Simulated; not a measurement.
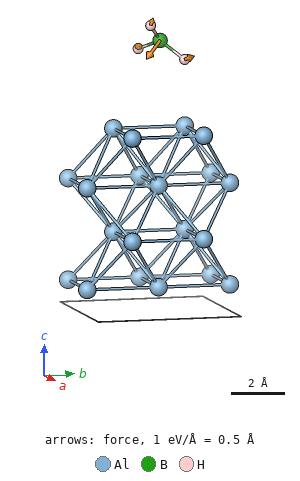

Starting geometry of a slab of composition Al$_{16}$BH$_{3}$ (cut from the Fm-3m phase) with the computed forces as orange arrows. Style: ball-and-stick. Shown: the cell of the calculation, outlined in the plane, without the vacuum (origin shifted), slightly off an axis.

Case: 1 BH3 a cell, tilted, over a top Al site. The slab is the (1 0 0) face of Al with BH3 on it. 8 atoms are held fixed.

Method: DFT PBE+D3(BJ), scalar-relativistic, plane waves, PAW.

Input file:
```yaml
crystal:
  lattice:
    - [5.6324246428, 0.0, 0.0]
    - [0.0, 5.6324246428, 0.0]
    - [0.0, 0.0, 25.3774884892]
  atoms:
    - { symbol: Al, position: [0.25, 0.25, 0.3152400208] }
    - { symbol: Al, position: [0.25, 0.75, 0.3152400208] }
    - { symbol: Al, position: [0.75, 0.25, 0.3152400208] }
    - { symbol: Al, position: [0.75, 0.75, 0.3152400208] }
    - { symbol: Al, position: [0.5, 0.5, 0.3937096783] }
    - { symbol: Al, position: [0.5, 0.0, 0.3937096783] }
    - { symbol: Al, position: [0.0, 0.5, 0.3937096783] }
    - { symbol: Al, position: [0.0, 0.0, 0.3937096783] }
    - { symbol: Al, position: [0.75, 0.75, 0.4695769079] }
    - { symbol: Al, position: [0.75, 0.25, 0.4695769079] }
    - { symbol: Al, position: [0.25, 0.75, 0.4695769079] }
    - { symbol: Al, position: [0.25, 0.25, 0.4695769079] }
    - { symbol: Al, position: [0.0, 0.0, 0.5507116858] }
    - { symbol: Al, position: [0.0, 0.5, 0.5507116858] }
    - { symbol: Al, position: [0.5, 0.0, 0.5507116858] }
    - { symbol: Al, position: [0.5, 0.5, 0.5507116858] }
    - { symbol: B, position: [-0.0788770281, -0.1510436823, 0.6789198022] }
    - { symbol: H, position: [0.0575587772, -0.253925744, 0.7064954231] }
    - { symbol: H, position: [-0.2430108514, -0.2612855684, 0.6623972847] }
    - { symbol: H, position: [0.0, 0.0, 0.6511944424] }
basis:
  ecutwfc: 420
kpoints:
  mp_grid: { grid: [4, 4, 1] }
hamiltonian:
  xc: pbe
  dispersion: d3bj
scf:
  occupations: { method: gaussian, width: 0.1 }
output:
  forces: true
  eigenvalues: true
relax:
  adjacent_minimum: "off"
  f_tol: 0.04
  max_steps: 100
  constraints: [{ sites: [0, 1, 2, 3, 4, 5, 6, 7] }]
efield:
  axis: 3
  dipole_correction: true
  ramp_width: 0.04
```

Launched with:
```bash
dft run input.yaml --threads 2 --pin off --max-ram 6144MiB --backend cpu --events-out ev --progress --plain --runs-dir out
```

**What follows when this structure is relaxed?**

It isn't relaxed: the largest force vector, on B17, is 2.08 eV/Å. The final displacements have little in common with the starting forces (cosine between the two patterns 0.10). The atom that moves furthest is H18 (1.99 Å at 24° to the normal (−c side)). By element the largest moves are H 1.99 Å, B 1.59 Å, Al 0.67 Å. The lattice vectors keep their values. Near-neighbour distances that change, for instance: Al14–H18 4.202 → 2.081 Å, Al13–Al16 3.983 → 2.959 Å, Al14–Al15 3.983 → 3.072 Å, Al9–Al13 2.864 → 3.539 Å. Bond angles that change, for instance: Al13–Al15–Al13 180.0° → 151.7°, Al13–Al15–Al16 90.0° → 62.3°, Al16–Al15–Al16 180.0° → 153.0°. Over 21 accepted moves (24 points after the start) the energy falls by 1.498 eV per cell of the calculation. Largest force component left free by the constraints: 1.3 eV/Å at the start, 0.021 eV/Å at the end. The line search rejected the trial steps at points 14, 20, 22 of the run, counted from 0. The run took 8 min on 2 threads of Arm Neoverse V1 (shared host), peak memory 1.1 GiB.

Limits of the set-up: the periodic images lie only 5.6 Å apart, so the values are limited by the cell's size.
